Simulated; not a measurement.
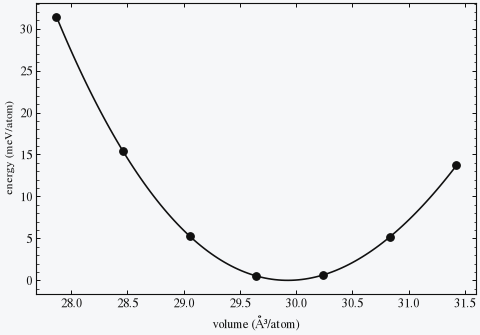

Plotted: energy against volume for YSb, space group Fm-3m (No. 225).

Structure:
```
Sb Y
1.0
     0.00000    3.09500    3.09500
     3.09500    0.00000    3.09500
     3.09500    3.09500    0.00000
Sb Y
1 1
Direct
  0.00000 0.00000 0.00000
  0.50000 0.50000 0.50000
```

How it was computed, with an electronic-structure code: plane-wave DFT, no spin polarisation; energies at scaled volumes of the given cell, shape and fractions fixed, counted from the fit's minimum, third-order Birch-Murnaghan fit. Level: r2SCAN.

```csv
setting,value
k mesh,8×8×8
occupations,Fermi–Dirac
smearing width,0.05 eV
potentials,built-in PAW
wave cutoff,500 eV
density cutoff,2000 eV
```

This calculation gives: equilibrium volume 29.93 Å³/atom and bulk modulus 63.3 GPa.

Now the level changes from r2SCAN to PBEsol. The second calculation uses wave cutoff 420.0 eV. Predict the effect.

The equilibrium volume falls from 29.93 to 28.63 Å³/atom (−4.3 %) and the bulk modulus rises from 63.3 to 65.6 GPa (+3.6 %).

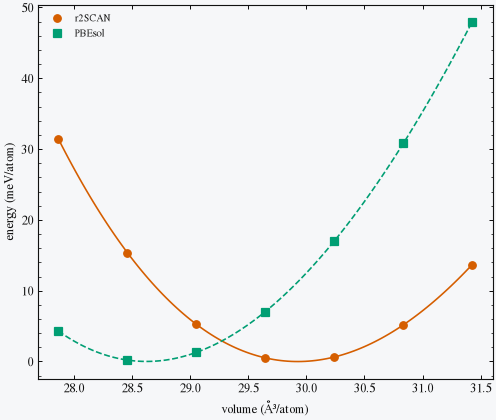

The two results together.

V0 and the bulk modulus come from third-order Birch–Murnaghan fits.

Timing: 16 timed runs behind this (inputs of 2 atoms) took 0.57 to 23 s of wall time each (median 2.9 s), on 1 to 2 threads of Intel Xeon 6975P-C (Granite Rapids) or Intel Xeon at 2.3 GHz. The hosts were shared with other jobs. The program was a development build.
